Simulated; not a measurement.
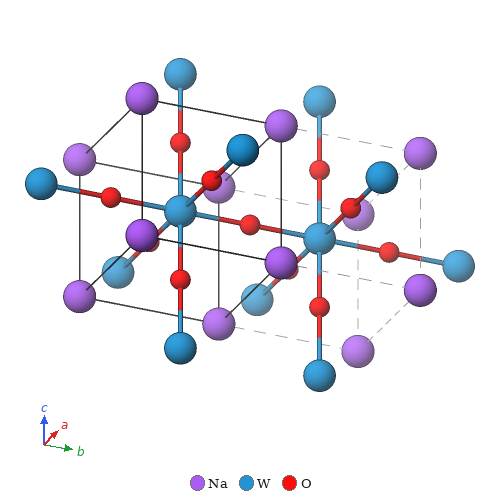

NaWO₃ (space group Pm-3m, No. 221): the geometry relaxed with DFT PBE+U, scalar-relativistic, plane waves, PAW.

Bonds are taken as O–W below 2.2 Å; Na is left out of the net, as the electropositive filling of the structure. Atoms with one bond or none are removed and atoms with two bonds are replaced by edges, until no such atom is left.

Q: What kind of net remains, and which atoms are its nodes?

A: A uninodal 6-connected, three-periodic net: W is a 6-connected node. O becomes part of the edges.

Q: Does the net have a name?

A: It is the pcu net, known from NaCl, ReO3 and the B-X framework of perovskite.

Q: Is the net interpenetrated?

A: It is a single net, without interpenetration.

Q: How many nodes does the smallest cycle have?

A: Four.

The simplified net, drawn on the atoms' positions. Nodes are coloured by element. Edges to nodes outside the piece are drawn as stubs.

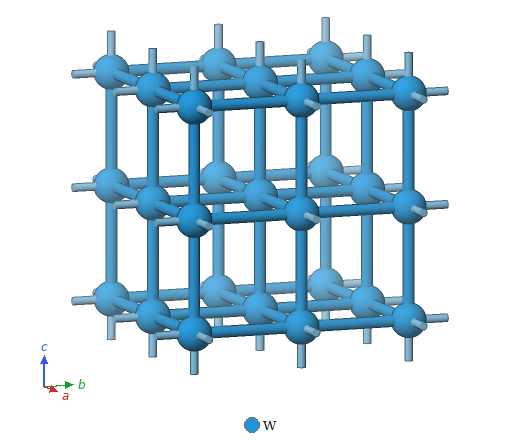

Run time: the PBE+U cell relaxation behind this (5 atoms in its input) took 21 s on one thread (processor not recorded). The program was a development build.
